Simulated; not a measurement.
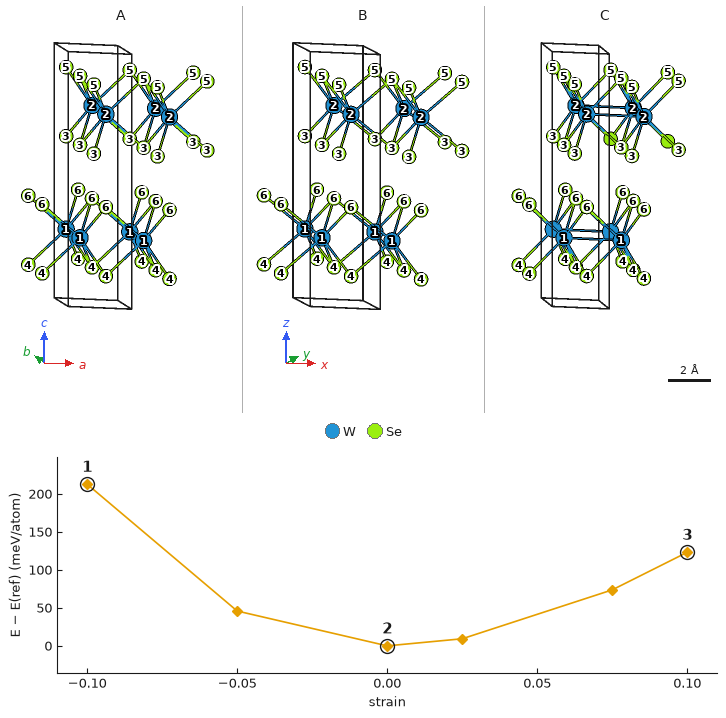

Crystalline WSe2 (P6_3/mmc): the cell is strained along x alone, with the atoms kept at their fractional coordinates. x, y and z are the Cartesian axes of the input. The frames are shuffled; the numbered points of the plot belong to them. A ball-and-stick model of the cell of the calculation, repeated 2 × 2 × 1 with one cell outlined, seen slightly off an axis.

Method: DFT PBEsol+D3(BJ), scalar-relativistic, plane waves, PAW. Set-up: plane-wave cutoff 420 eV; k-point mesh 12 × 12 × 4; occupations gaussian; smearing width 0.05 eV; no spin polarisation. Energies (free energies at the smearing named) are counted from the relaxed crystal.

Match the frames to the points.

Answer. Point 1 is frame C (the strain −0.10, 212.7 meV/atom); 2 is frame A (the strain 0.00, 0.0 meV/atom); 3 is frame B (the strain 0.10, 123.2 meV/atom). The lowest computed point lies at the strain 0.00 (0.0 meV/atom). The distortion takes the space group from P6_3/mmc to Cmcm. At the strain −0.10 the cell of the drawing goes a 3.230 → 2.907 Å, b 3.230 → 3.153 Å, γ 120.0° → 117.5°.

Time and hardware: 6 of the runs behind this (PBEsol+D3(BJ) single point; inputs of 6 atoms) needed 14 to 31 s of wall time each (median 27 s), on one thread of Intel Xeon Platinum 8488C (Sapphire Rapids). The hosts were shared, so the times are rough. The program was a development build.
